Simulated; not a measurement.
Input

```
crystal:
  lattice:
    - [5.81510172, 0.0, 0.0]
    - [0.0, 5.81510172, 0.0]
    - [0.0, 0.0, 5.81510172]
  atoms:
    - { symbol: "N", position: [0.04586114, 0.45413886, 0.54586114] }
    - { symbol: "N", position: [0.45413886, 0.54586114, 0.04586114] }
    - { symbol: "N", position: [0.54586114, 0.04586114, 0.45413886] }
    - { symbol: "N", position: [0.95413886, 0.95413886, 0.95413886] }
    - { symbol: "N", position: [0.93609856, 0.56390144, 0.43609856] }
    - { symbol: "N", position: [0.56390144, 0.43609856, 0.93609856] }
    - { symbol: "N", position: [0.43609856, 0.93609856, 0.56390144] }
    - { symbol: "N", position: [0.06390144, 0.06390144, 0.06390144] }
hamiltonian:
  xc: pbe
  pseudopotentials: { kind: paw }
kpoints:
  mp_grid: { grid: [5, 5, 5] }
scf:
  occupations: { method: gaussian, width: 0.1 }
output:
  forces: true
  stress: true
  eigenvalues: true
  write_density: true
  write_potential: true
  elf: true
  volumetric_format: npy
```

Command:

```sh
dft run input.yaml --threads 4 --pin off --max-ram 11264MiB --backend cpu --events-out ev --progress --plain --runs-dir out
```

Below, planes, directions and counts refer to the conventional cell (a = 5.82 Å, b = 5.82 Å, c = 5.82 Å, α = 90.00°, β = 90.00°, γ = 90.00°).

Space group P2₁3; a cell that goes back to a database of computed crystals (as listed there, or changed since), not necessarily the ambient phase; not relaxed (largest force 0.5 eV/Å).

Computed with an electronic-structure code, Kohn-Sham DFT of a periodic cell, PBE, built-in PAW.

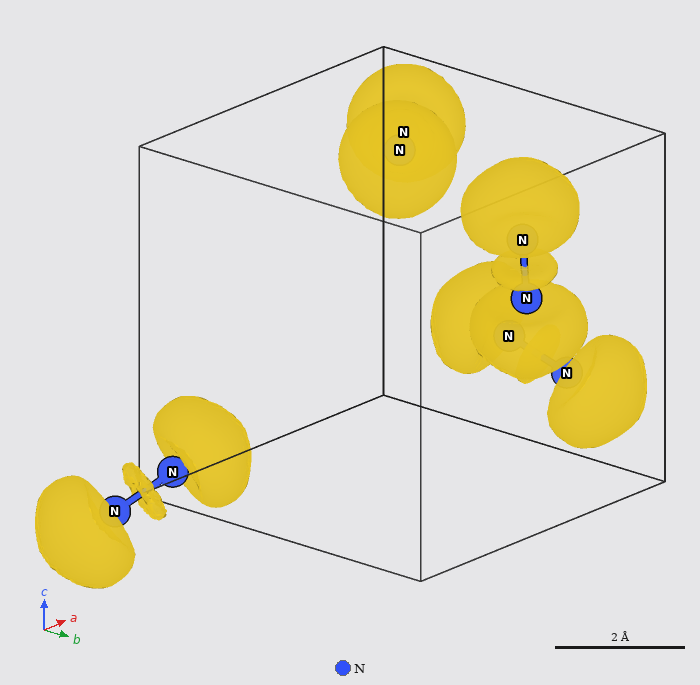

N. Isosurface of the electron localisation function at 0.8 (yellow), seen at an oblique angle. Only the valence region is drawn (cores and ρ < 0.01 e/Å³ removed). Sticks mark near contacts.

### Identify the bonds, lone pairs and shells in this picture.

The surface consists of four regions between bonded N–N atoms (shared pairs) and eight lobes on N, pointing away from the bonds (lone pairs), counted in one cell of 8 atoms. Regions shared between cells count once.

Values along some short contacts:
N–N (1.11 Å): the ELF peaks at about 0.85 between the atoms (inside overlapping PAW spheres, so only a guide); a multiple bond.

Time and hardware: the PBE single point behind this (8 atoms in its input) took 1.8 s on 4 threads of Intel Xeon Platinum 8488C (Sapphire Rapids), with a peak memory of 0.49 GiB. The host was shared, so the time is rough. The program was a development build.
